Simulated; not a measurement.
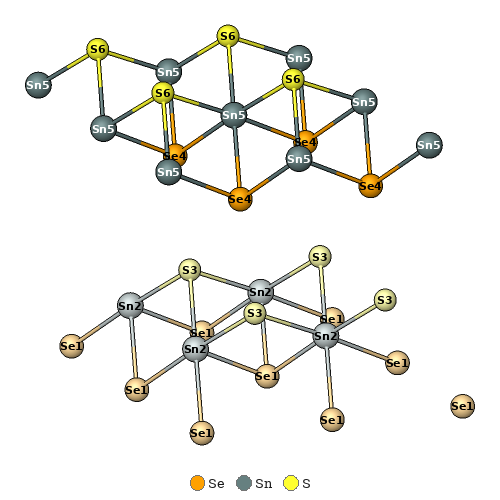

Two computed energy maps of cells of SnSeS. The picture above is the structure of the first map (first grid point; the lower layer is drawn fainter).

Map 1

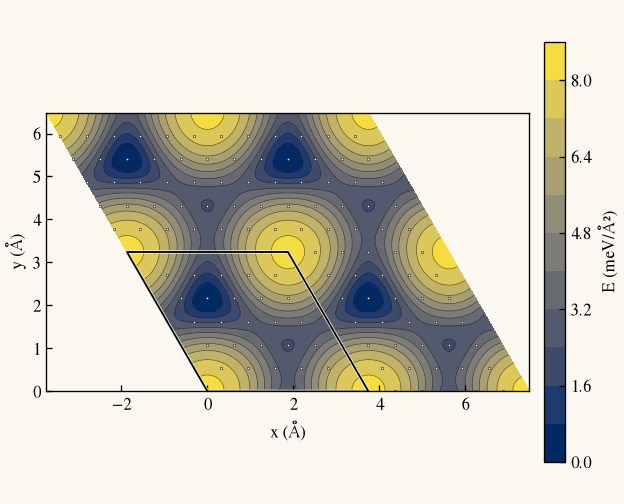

A bilayer of two SnSeS sheets (1T type) (6 atoms in the cell). The upper layer of a bilayer is slid over the lower one; relaxed at each slide: the heights of all atoms; the origin of the map has Se4 above S3. Places are given modulo a cell vector. The map is drawn in real space over the plane of the slide. The grid has 6 × 6 points; 10 points were computed and 26 follow by symmetry. Energies: meV/Å², counted from the lowest grid point. The calculation used DFT PBE+D3(BJ), scalar-relativistic, plane waves, PAW. Settings: cutoff 420 eV, k-mesh 9×9×1, gaussian smearing 0.05 eV, no spin polarisation.

Drawn: filled contours, dots at the grid points, the outline of one cell of the 2 × 2 shown. Between grid points the surface is interpolated.

Map 2

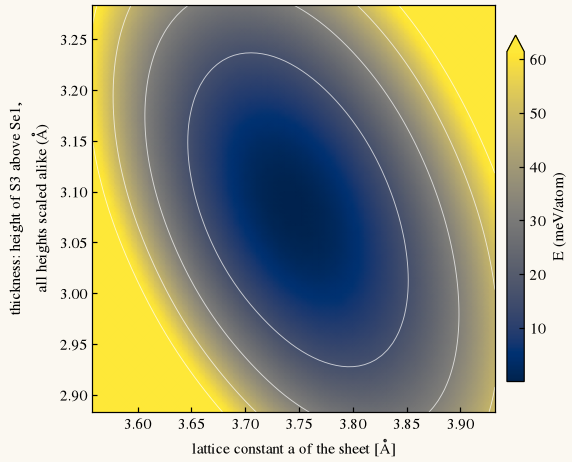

A two-dimensional sheet of SnSeS (3 atoms in the cell). The lattice constant and the thickness of a sheet are varied, nothing relaxed. The first coordinate is: lattice constant a of the sheet (both vectors scaled alike); the second: thickness: height of S3 above Se1, all heights scaled alike. The grid has 7 × 7 points. Points are written as (first, second). Energies are in meV/atom, from the lowest grid point. The calculation used DFT PBE+D3(BJ), scalar-relativistic, plane waves, PAW. Settings: cutoff 420 eV, k-mesh 9×9×1, gaussian smearing 0.02 eV, no spin polarisation.

Drawn: a smooth colour map with a few white contour lines, one colour for all values above the top of the scale. Between grid points the surface is interpolated.

**What does each map show?**

Map 1: The lowest grid point is at (2/6, 4/6) of the cell vectors. There is a further well near (4/6, 2/6) of the cell vectors (2.3 meV/Å² above the lowest at that grid point). The highest grid point, (0/6, 0/6) of the cell vectors, lies 8.3 meV/Å² above the lowest. On the interpolated surface the easiest way out of the lowest well to the well at (4/6, 2/6) of the cell vectors passes a barrier of about 3 meV/Å². Facing atoms of the upper layer at the lowest point: Se above Se of a deeper plane, the Sn behind them above Sn; at the highest: Se above S, the Sn behind them above Se. The relaxed distance between the facing planes is 2.84 Å at the lowest and 3.66 Å at the highest point.
Map 2: The lowest grid point is at (3.745 Å, 3.084 Å). No other kind of well shows on this grid. The highest grid point, (3.558 Å, 2.883 Å), lies 175 meV/atom above the lowest. Round the minimum the valley is somewhat tilted: raising the first coordinate shifts the best value of the second coordinate downwards (coupling k₁₂/√(k₁₁k₂₂) about 0.4).

Of two timed runs behind this (inputs of 3 to 6 atoms), the shorter took 4.5 min of wall time and the longer 9.4 min, on 1 to 4 threads of Arm Neoverse V2 or Intel Xeon 6975P-C (Granite Rapids). Launch command of the longer: `dft run input.yaml --threads 1 --pin off --max-ram 3072MiB --backend cpu --events-out ev --progress --plain --runs-dir out`. The hosts were shared, so the times are rough. The program was a development build.
